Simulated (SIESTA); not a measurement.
**Energy of Ga along an even scaling of the cell**

System: Ga (1 atom in the cell).
Method: Kohn-Sham DFT of a periodic cell, LDA, PseudoDojo 0.4 standard, converted to PSML, no spin polarisation (SIESTA 5.4.2).

The 7 runs differ only in the geometry, by an even scaling of the cell at fixed fractional positions. The structure derives from a Materials Project entry.

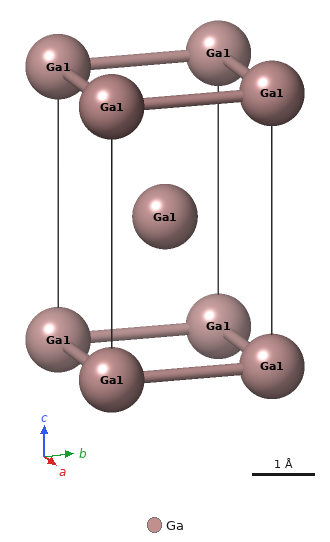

Figure 1. The structure of run 4 (ball-and-stick view of the cell 2 times as large as that of the calculation, set on its symmetry axes, seen slightly off an axis; atoms are numbered from 1 in the order of the input). An atom can appear more than once, as a periodic image.

### Input of run 4
```
SystemName                      Ga
SystemLabel                     Ga
NumberOfSpecies                 1
NumberOfAtoms                   1
%block ChemicalSpeciesLabel
  1  31 Ga
%endblock ChemicalSpeciesLabel

LatticeConstant                 1.0 Ang
%block LatticeVectors
    -1.3843987196     1.3843987196     2.3112238365
     1.3843987196    -1.3843987196     2.3112238365
     1.3843987196     1.3843987196    -2.3112238365
%endblock LatticeVectors
AtomicCoordinatesFormat         Fractional
%block AtomicCoordinatesAndAtomicSpecies
     0.0000000000     0.0000000000     0.0000000000  1  Ga
%endblock AtomicCoordinatesAndAtomicSpecies

%block kgrid.MonkhorstPack
   13   0   0  0.0
    0  13   0  0.0
    0   0  13  0.0
%endblock kgrid.MonkhorstPack
XC.Functional                   LDA
XC.Authors                      PW92
PAO.BasisSize                   DZP
PAO.EnergyShift                 0.003 Ry
Mesh.Cutoff                     800 Ry
OccupationFunction              FD
ElectronicTemperature           0.05 eV
MaxSCFIterations                120
SCF.MustConverge                false
SCF.Mixer.Method                Pulay
SCF.Mixer.Weight                0.25
SCF.Mixer.History               8
SCF.DM.Tolerance                5.0e-05
SCF.H.Tolerance                 1.0e-03 eV
WriteForces                     true
Charge.Mulliken                 end
BandLinesScale                  ReciprocalLatticeVectors
%block BandLines
    1    0.000000   0.000000   0.000000  \Gamma
   12    0.000000   0.000000   0.500000  X
    4   -0.179394   0.179394   0.500000  Y
    5   -0.339697   0.339697   0.339697  S
   11    0.000000   0.000000   0.000000  \Gamma
   10    0.500000   0.500000  -0.500000  Z
    5    0.339697   0.660303  -0.339697  S1
    6    0.000000   0.500000   0.000000  N
    8    0.250000   0.250000   0.250000  P
    6    0.500000   0.500000  -0.179394  Y1
    7    0.500000   0.500000  -0.500000  Z
    1    0.000000   0.000000   0.500000  X
    5    0.250000   0.250000   0.250000  P
%endblock BandLines
%block PAO.Basis
  Ga 4
  n=4 0 2
    6.549 0.000
  n=4 1 2
    9.260 0.000
  n=3 2 2
    3.582 0.000
  n=4 2 1
    9.260
%endblock PAO.Basis
```

Command:
```bash
siesta Ga.fdf > Ga.out 2>&1
```

Run 3 has the same physical settings and fractional positions; its lattice vectors (Å) are:
```
  -1.375107    1.375107    2.295712
   1.375107   -1.375107    2.295712
   1.375107    1.375107   -2.295712
```

### Results, with one run withheld

```tsv
run	volume per atom (Å³)	free energy per atom, from the lowest run given (meV)	pressure (GPa)
1	16.655	2.31	1.88
2	17.010	0.00	0.26
3	17.364	?	?
4	17.718	4.89	−2.35
5	18.073	11.29	−3.41
6	18.427	19.84	−4.29
7	18.781	30.17	−5.03
```

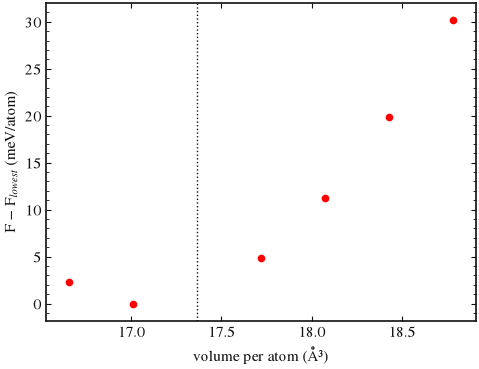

Figure 2. Free energy per atom of the runs given; the dotted line marks run 3.

What should run 3 give?

A cubic polynomial in V^(−2/3) (the Birch–Murnaghan form), fitted to the 6 runs given, misses them by at most 0.02 meV per atom. With x = V^(−2/3) − 0.14696 Å⁻², it reads F = 5.3812 − 2774.2 x + 3.4397e+05 x² + 2.4811e+06 x³ (meV per atom). At run 3 it gives 1.01 meV per atom, and the run itself gives 1.01. The slope of the fit gives a pressure −dF/dV of −1.14 GPa there, and the run prints −1.13 GPa. The fit has its minimum at 17.071 Å³ per atom, where V d²F/dV² gives 70.7 GPa. Cell shape and fractional positions are held, so this is the stiffness under even scaling; the relaxed bulk modulus wasn't computed.

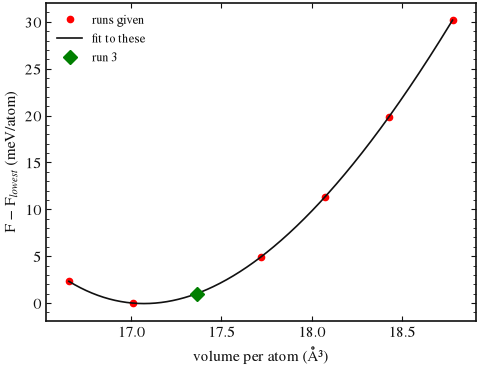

Figure 3. The fit and the withheld run.

### Some lines of the output (run 3)
```
[...]
outcell: Cell volume (Ang**3)        :     17.3640
stepf: Fermi-Dirac step function
siesta: Etot    =     -2077.592452
siesta: FreeEng =     -2077.595239
        iscf     Eharris(eV)        E_KS(eV)     FreeEng(eV)     dDmax    Ef(eV) dHmax(eV)
siesta: E_KS(eV) =            -2077.6696
siesta: E_KS - E_eggbox =     -2077.6696
siesta: Etot    =     -2077.669617
siesta: FreeEng =     -2077.672518
siesta:         Fermi =      -5.294555
siesta: Cell volume =         17.364027 Ang**3
    Orbital volume contribution        =           1.756714 eV
```

Notes: Points of doubt noted for this run: mulliken charges mean little with such far-reaching orbitals. With a small basis of atomic orbitals these values can differ much from converged plane-wave results.

Wall times: LDA single point (6 runs), 68 to 84 s each on one thread of Arm Neoverse V2; LDA band structure, 75 s on one thread of Intel Xeon Platinum 8488C (Sapphire Rapids). Launch command of the longest: `siesta < Ga.fdf > Ga.out 2>&1`. This isn't a like-for-like benchmark. The hosts were shared with other jobs, which can slow a run.
